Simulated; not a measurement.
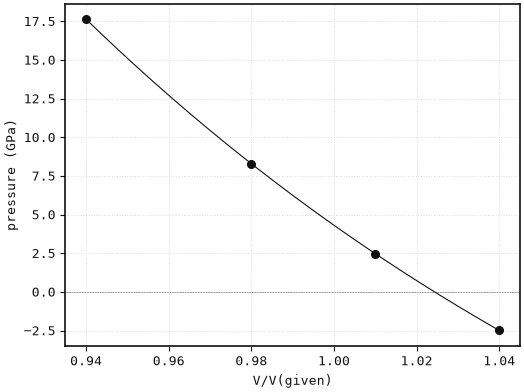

The plot gives the computed pressure against V/V(given).

Computed with an electronic-structure code: periodic Kohn-Sham DFT of a crystal at fixed atoms, scaled to the stated factor times the given cell; pressure positive in compression. Level: PBE.

**For which of these solids was it computed?**
A. TiS₂, P-3m1 (No. 164), 19.1 Å³/atom
B. SrTiO₃, Pm-3m (No. 221), 11.9 Å³/atom
C. Ga, Cmcm (No. 63), 18.7 Å³/atom

B, SrTiO₃: pressure from −2.5 GPa to 17.6 GPa. The others give: TiS₂, pressure from −4.648 GPa to 4.734 GPa; Ga, pressure from −1.116 GPa to 5.595 GPa.

For Ga, limits of the calculation: no gap: field gradients move with the k mesh; the atomic fractions, and in a volume scan the shape, are frozen while scaling, which makes layered, chain and framework solids too stiff.

For TiS₂, limits of the calculation: no gap: field gradients move with the k mesh; the atomic fractions, and in a volume scan the shape, are frozen while scaling, which makes layered, chain and framework solids too stiff.

Cost: 19 timed runs behind this (inputs of 2 to 5 atoms) took 13 to 58 s of wall time each (median 36 s), on 1 to 2 threads of various Arm Neoverse and Intel Xeon processors. The hosts were shared, so the times are rough. The program was a development build.
